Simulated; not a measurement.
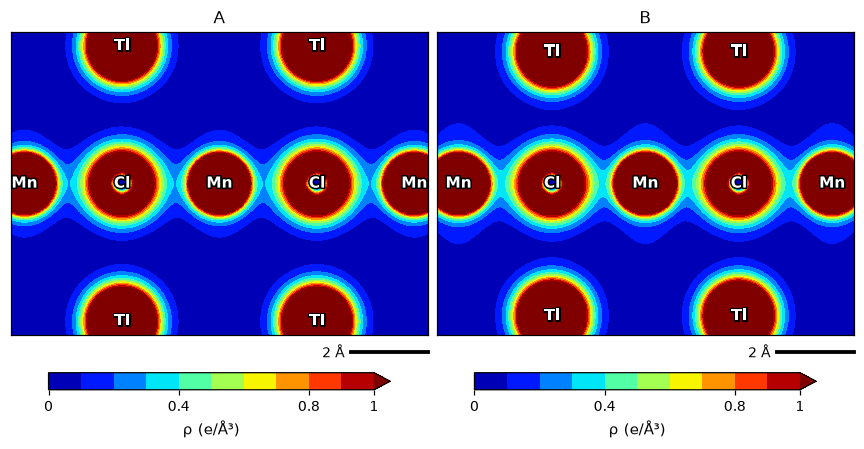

MnTlCl₃. The valence charge density (pseudo) of two cells that differ in size, on the (101̄) plane of each (indices in the axes of the calculation cell), at one length scale and on one colour scale: A has 26.1 Å³ an atom and B 22.9.

The calculation used DFT PBE, scalar-relativistic, plane waves, PAW.

In a PAW calculation such maps are meaningful between the atoms, not at the nuclei.

The larger cell:

```
Mn Tl Cl
1.0
     5.06927    0.00000    0.00000
     0.00000    5.06927    0.00000
     0.00000    0.00000    5.06927
Mn Tl Cl
1 1 3
Direct
  0.50000 0.50000 0.50000
  0.00000 0.00000 0.00000
  0.00000 0.50000 0.50000
  0.50000 0.50000 0.00000
  0.50000 0.00000 0.50000
```

The smaller cell: a = 4.858 Å, b = 4.858 Å, c = 4.858 Å, α = 90.00°, β = 90.00°, γ = 90.00°.

> What does the compression do to the bonding and the properties?

From the larger cell to the smaller, Tl–Cl goes from 3.58 to 3.43 Å, and the density at its midpoint from 0.06 to 0.08 e/Å³; Mn–Cl goes from 2.53 to 2.43 Å, and the density at its midpoint from 0.32 to 0.39 e/Å³; the pressure goes from 0.0 to 6 GPa; the Kohn–Sham gap goes from 1.1 eV to 0.44 eV; the largest moment (Mn) goes from 4.4 to 4.3 μB.

Wall times with 5 atoms in the input: PBE single point, 15 s; PBE cell relaxation, 28 s. They ran on one thread of Arm Neoverse V2. Launch command: `dft run input.yaml --threads 1 --pin off --max-ram 2560MiB --backend cpu --events-out ev --progress --plain --runs-dir out`. Each time covers all that its run computed. The hosts were shared, so the times are rough. The program was a development build.
